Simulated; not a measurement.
# A series of single points on SiO2

System: SiO2 (P3₁21, 9 atoms in the cell).
Method: DFT r2SCAN, scalar-relativistic, plane waves, PAW, no spin polarisation.

The 5 runs differ only in the geometry, by a strain of the cell at fixed fractional positions. Against run 3, the strain is εxx = η and εyy = η. The structure derives from an entry of the Crystallography Open Database.

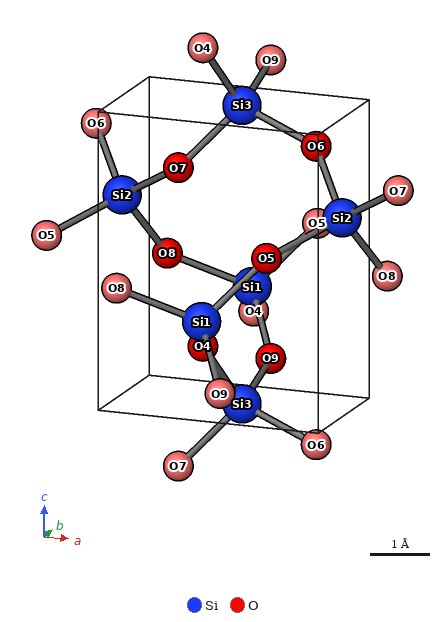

Figure 1. The structure of run 3 (ball-and-stick view of the cell of the calculation, seen slightly off an axis; neighbours outside the cell are drawn fainter; atoms are numbered from 1 in the order of the input). An atom can appear more than once, as a periodic image.

### Input of run 3
```yaml
crystal:
  lattice:
    - [4.924968351, 0.0, 0.0]
    - [-2.4624841755, 4.2651477048, 0.0]
    - [0.0, 0.0, 5.1465963594]
  atoms:
    - { symbol: Si, position: [0.4693467631, 0.0, 0.3333333333] }
    - { symbol: Si, position: [0.0, 0.4693467631, 0.6666666667] }
    - { symbol: Si, position: [0.5306532369, 0.5306532369, 0.0] }
    - { symbol: O, position: [0.4133945005, 0.2683998352, 0.2149332224] }
    - { symbol: O, position: [0.7316001648, 0.1449946653, 0.5482665557] }
    - { symbol: O, position: [0.8550053347, 0.5866054995, 0.8815998891] }
    - { symbol: O, position: [0.2683998352, 0.4133945005, 0.7850667776] }
    - { symbol: O, position: [0.1449946653, 0.7316001648, 0.4517334443] }
    - { symbol: O, position: [0.5866054995, 0.8550053347, 0.1184001109] }
basis:
  ecutwfc: 500
kpoints:
  mp_grid: { grid: [6, 6, 4] }
hamiltonian:
  xc: r2scan
scf:
  occupations: { method: gaussian, width: 0.05 }
output:
  forces: true
  stress: true
  eigenvalues: true
```

Command:
```bash
dft run input.yaml --threads 2 --pin off --max-ram 5120MiB --backend cpu --events-out ev --progress --plain --runs-dir out
```

Lattice vectors (Å) and fractional positions of run 3:
```
   4.924968    0.000000    0.000000
  -2.462484    4.265148    0.000000
   0.000000    0.000000    5.146596
Si  0.469347  0.000000  0.333333
Si  0.000000  0.469347  0.666667
Si  0.530653  0.530653  0.000000
O   0.413395  0.268400  0.214933
O   0.731600  0.144995  0.548267
O   0.855005  0.586605  0.881600
O   0.268400  0.413395  0.785067
O   0.144995  0.731600  0.451733
O   0.586605  0.855005  0.118400
```

Run 4 differs from it as follows:
```diff
-    - [4.924968351, 0.0, 0.0]
-    - [-2.4624841755, 4.2651477048, 0.0]
+    - [5.0480925598, 0.0, 0.0]
+    - [-2.5240462799, 4.3717763974, 0.0]
```

### Results, with one run withheld

| run | strain parameter η (%) | free energy per atom, from the lowest run given (meV) | pressure (GPa) | gap on the mesh (eV) |
| --- | --- | --- | --- | --- |
| 1 | −5.0000 | 175.28 | 41.84 | 7.55 |
| 2 | −2.5000 | 58.98 | 25.08 | 7.23 |
| 3 | 0.0000 | 0.00 | 11.45 | 6.88 |
| 4 | 2.5000 | ? | ? | ? |
| 5 | 5.0000 | 22.28 | −8.45 | 6.06 |

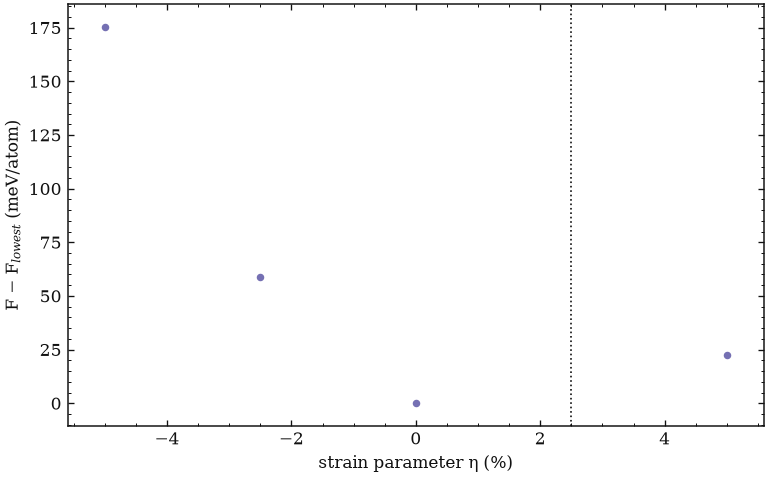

Figure 2. Free energy per atom of the runs given; the dotted line marks run 4.

Estimate the energy of run 4 from the others.

A quadratic polynomial in the coordinate, fitted to the 4 runs given, misses them by at most 2.31 meV per atom. With x = η + 0.6250, it reads F = 9.3262 − 20.196 x + 4.0089 x² (meV per atom). At run 4 it gives −14.64 meV per atom, and the run itself gives −9.84. The fit has its minimum at η = 1.8939 %. The fit misses that run by 4.80 meV per atom. The gap on the mesh goes, without turning, from 7.55 eV in run 1 to 6.06 eV in run 5; run 4 has 6.49 eV. These are gaps of this functional on this mesh, which can miss the band edges; they aren't the measured gap.

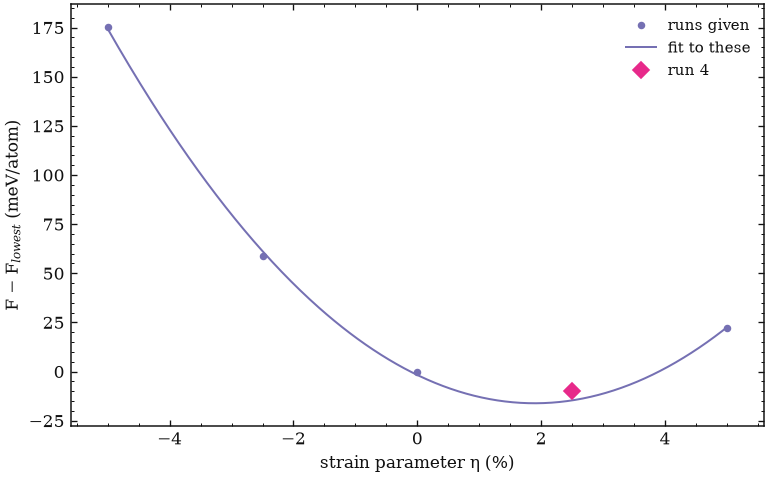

Figure 3. The fit and the withheld run.

### Output, shortened to warnings, some set-up lines, iterations and results (run 4)
```
Basis set: ecut = 500 eV, 2881 PW (Γ), exchange–correlation on 160×160×160 points (64 copies of the dense FFT grid, shifted against one another)
Symmetry: 6 space group operations
k-points: 24 of 144 (time reversal used)
Initial density: superposition of atomic densities (neutral atoms: chi_scale 0, normalization atom), corrected by the library's trained network
[...]
SCF iter   1: F=—  HF=-5339.841462 eV  |F-HF|=—  |Δ(HF+E_count)|=         —  Δρ=6.96e-3  dr2=5.53e-2  dr2_τ=7.92e-1  ethr=1.77e-3  ⟨swp⟩=7.0  Hψ=4362  notcnv=0  defer=17
SCF iter   2: F=—  HF=-5340.094060 eV  |F-HF|=—  |Δ(HF+E_count)|=   2.53e-1  Δρ=4.69e-3  dr2=1.77e-2  dr2_τ=1.19e-3  ethr=1.15e-4  ⟨swp⟩=3.0  Hψ=1848  notcnv=0  defer=67
SCF iter   3: F=—  HF=-5340.091140 eV  |F-HF|=—  |Δ(HF+E_count)|=   2.92e-3  Δρ=5.45e-4  dr2=1.86e-4  dr2_τ=1.47e-4  ethr=3.68e-5  ⟨swp⟩=2.0  Hψ=1305  notcnv=0  defer=43
SCF iter   4: F=—  HF=-5340.091222 eV  |F-HF|=—  |Δ(HF+E_count)|=   8.22e-5  Δρ=2.16e-4  dr2=2.62e-5  dr2_τ=2.30e-6  ethr=3.87e-7  ⟨swp⟩=2.0  Hψ=1301  notcnv=0  defer=43
SCF iter   5: F=—  HF=-5340.091227 eV  |F-HF|=—  |Δ(HF+E_count)|=   4.82e-6  Δρ=8.28e-5  dr2=7.53e-6  dr2_τ=4.06e-7  ethr=5.45e-8  ⟨swp⟩=2.0  Hψ=1282  notcnv=0  defer=43
SCF iter   6: F=—  HF=-5340.091227 eV  |F-HF|=—  |Δ(HF+E_count)|=   4.70e-7  Δρ=4.27e-5  dr2=2.08e-6  dr2_τ=3.19e-8  ethr=1.57e-8  ⟨swp⟩=2.0  Hψ=1201  notcnv=0  defer=43
SCF iter   7: F=-5340.091227 eV  HF=-5340.091227 eV  |F-HF|=1.11e-8  |Δ(HF+E_count)|=   5.23e-8  Δρ=7.35e-6  dr2=5.96e-8  dr2_τ=1.65e-9  ethr=2.08e-10  ⟨swp⟩=9.3  Hψ=4183  …
SCF 1 converged in 7 iterations: F = -5340.091227 eV  dr2 = 5.96e-8
SCF converged after 7 iterations
Free energy (F): -5340.091227 eV
Harris-Foulkes:  -5340.091227 eV  (|F-HF|=1.11e-8)
Internal energy: -5340.091227 eV  (E = F + TS)
E sigma→0 (E₀):  -5340.091227 eV
Fermi energy:    5.351072 eV
--- Per-component energies (eV) ---
  E_band       = -241.749716
  E_kinetic    = 1215.725258
  E_local      = -2960.992541  (includes V_loc(G=0)·N_el)
  E_nonlocal   = 354.028190
  E_hartree    = 1066.464275
  E_xc         = -600.487790
  E_vxc        = -794.752142  (∫ρ·V_xc dr)
  E_paw        = -2525.629632  (= ΣΔE_a)
  E_vpaw       = -238.577245  (= ΣTr[D̂ρ^β])
  E_aug_tail   = 0.006296  (compensation charges beyond the density's cutoff)
  E_vtau       = 49.890208  (kinetic-family band-sum trace: ∫τ·v_τ [+ j·A + Jᵃ·Aᵃ] dr)
  E_ewald      = -1888.784338
  E_core_change = -0.420944  (= ΣΔE_core)
  E_smearing   = -0.000000  (= −TS)
  E_closure    = 0.000000  (closes the sum)
  Σ components = -5340.091227   (vs F -5340.091227, Δ=0.00e0)
--- Forces (eV/Å), atoms counted from 1 ---
  atom   1  Si    -1.12428274    -0.00000000    -0.00000000
  atom   2  Si     0.56214137    -0.97365742     0.00000000
  atom   3  Si     0.56214137     0.97365742     0.00000000
  atom   4  O      0.45622696    -0.86852576     0.79478773
  atom   5  O      0.52405189     0.82936702     0.79478773
  atom   6  O     -0.98027886     0.03915874     0.79478773
  atom   7  O     -0.98027886    -0.03915874    -0.79478773
  atom   8  O      0.45622696     0.86852576    -0.79478773
  atom   9  O      0.52405189    -0.82936702    -0.79478773
  max |Σ_I F_I| component: 3.33e-16 eV/Å
--- Stress (GPa, compression-positive) ---
       -3.189640       0.000000       0.000000
        0.000000      -3.189640       0.000000
        0.000000       0.000000       7.628045
  P = ⅓ Tr σ = 0.4163 GPa (4.163 kbar)
```

Time and hardware: 5 timed runs behind this (r2SCAN single point; inputs of 9 atoms) took 9.1 to 13 s of wall time each (median 9.7 s), on 2 threads of Intel Xeon at 2.7 GHz. The hosts were shared, and the program was a development build.
